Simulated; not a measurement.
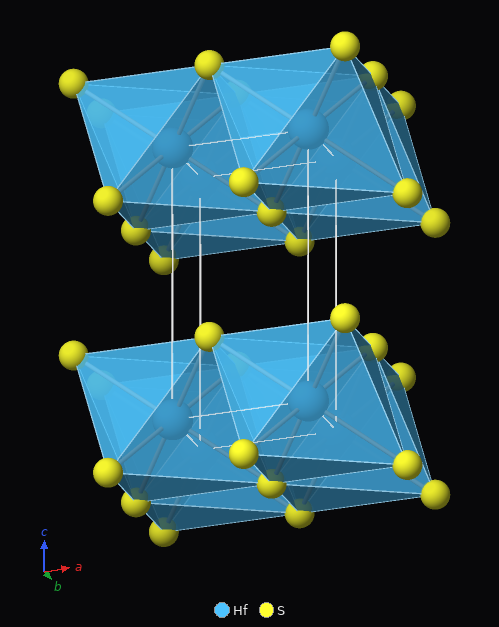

An orthographic polyhedral view of the structure, from a general direction. One unit cell is outlined, and atoms on its boundary appear in each equivalent place. A few atoms beyond the faces are included.

HfS2, a = 3.63 Å, b = 3.55 Å, c = 5.88 Å, α = 90.00°, β = 90.00°, γ = 117.71°.

Computational set-up: DFT, HSE06, plane waves, PAW, a kinetic-energy cutoff of 420 eV, a 6×6×4 grid in reciprocal space, no spin polarisation.

**How large a gap does the method give, if there is one?**

A semiconductor at this level, with a gap of 1.71 eV, indirect; the smallest direct gap is 2.56 eV.

**How far is the cell from zero pressure?**

The computed pressure is 1.4 GPa (compressed: it would expand). The stress isn't hydrostatic: its largest component is 3.3 GPa in size.

It goes back to a structure listed in the Materials Project. The cell was then strained or its atoms displaced on purpose. It went into a calculation with the program.

Run time: the HSE06 single point behind this (3 atoms in its input) took 60 s on 4 threads of Intel Xeon Platinum 8488C (Sapphire Rapids), with a peak memory of 2.6 GiB. The host was shared, so the time is rough. The program was a development build.
